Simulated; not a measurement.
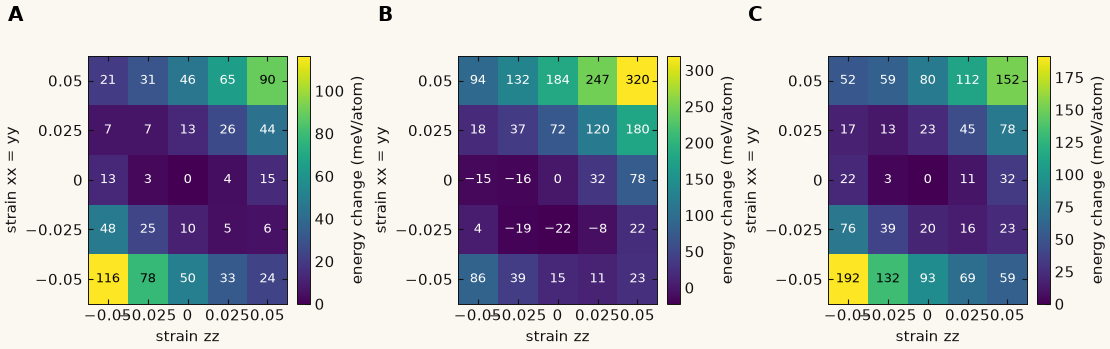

Each panel shows the map of the energy change over strain zz and strain xx = yy for one of these solids: Nb, Im-3m (No. 229), 18.4 Å³/atom; Pb, Fm-3m (No. 225), 30.1 Å³/atom; TePd, P6_3/mmc (No. 194), 21.2 Å³/atom.

How it was computed, with an electronic-structure code: biaxial strain in the xy plane and strain along z of a crystal, fractional coordinates fixed, by plane-wave density functional theory with PAW datasets, free energies less that of the undisturbed cell, pressure positive in compression. Level: PBEsol, no spin polarisation.

Which panel belongs to which solid?

A is Pb (energy change from 0 meV/atom to 116 meV/atom); B is Nb (energy change from −22 meV/atom to 320 meV/atom); C is TePd (energy change from 0 meV/atom to 192 meV/atom).

For Nb, limits of the calculation: reference crystal is not relaxed.

For Pb, limits of the calculation: reference crystal is not relaxed.

For TePd, limits of the calculation: reference crystal is not relaxed.

Time and hardware: 74 of the runs behind this (PBEsol single point) needed 2.5 to 19 s of wall time each (median 7 s), on one thread of Arm Neoverse V1. The hosts were shared with other jobs. The program was a development build.
